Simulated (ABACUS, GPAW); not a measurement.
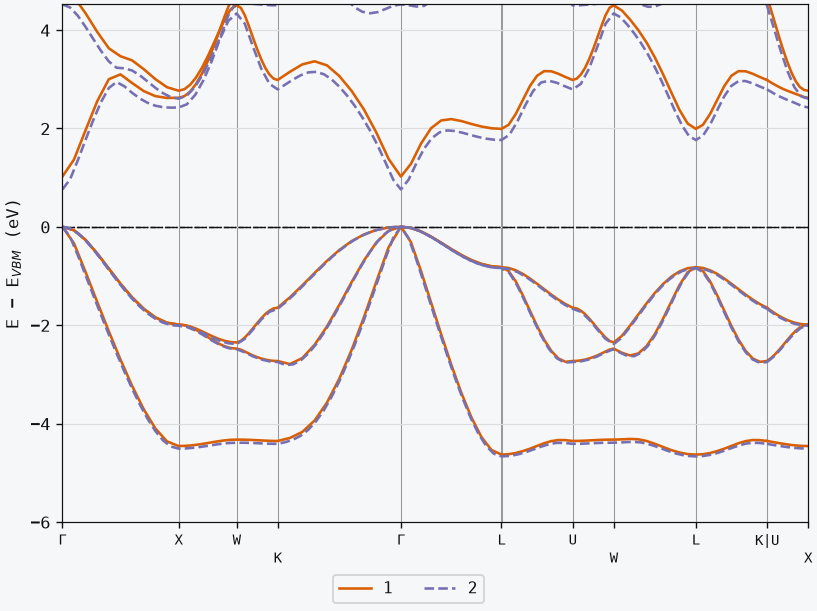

Band structures of zincblende CdTe, space group F-43m, 2 atoms in the primitive cell (cubic a = 6.410 Å), by two methods on the same cell. Each is counted from its own valence-band top.

### Which curve is which? The methods: PBEsol (GPAW), revTPSS (ABACUS).

1 is revTPSS (ABACUS); 2 is PBEsol (GPAW). revTPSS (ABACUS) gives a gap of 1.02 eV along the path and PBEsol (GPAW) gives a gap of 0.76 eV along the path.

Settings. revTPSS (ABACUS): SG15 ONCV 1.2 PBE, no spin polarisation, no spin-orbit coupling, 1619 eV cutoff, Fermi-Dirac smearing of 0.05 eV (ABACUS). PBEsol (GPAW): PAW data sets generated in the run's folder for this functional, no spin polarisation, no spin-orbit coupling, 7×7×7 k mesh, 600 eV cutoff, Fermi-Dirac smearing of 0.05 eV (GPAW).

The two runs differ in program as well. Spin-orbit coupling is left out, which matters for Te. LDA, GGA and most meta-GGA functionals understate gaps. revTPSS (ABACUS): the density is read from an earlier self-consistent run, whose mesh may be coarse. revTPSS (ABACUS): the potentials were made for another functional.

Wall-clock times with 2 atoms in the input: PBEsol band structure in GPAW, 97 s on one thread of Arm Neoverse V1. The hosts were shared with other jobs.
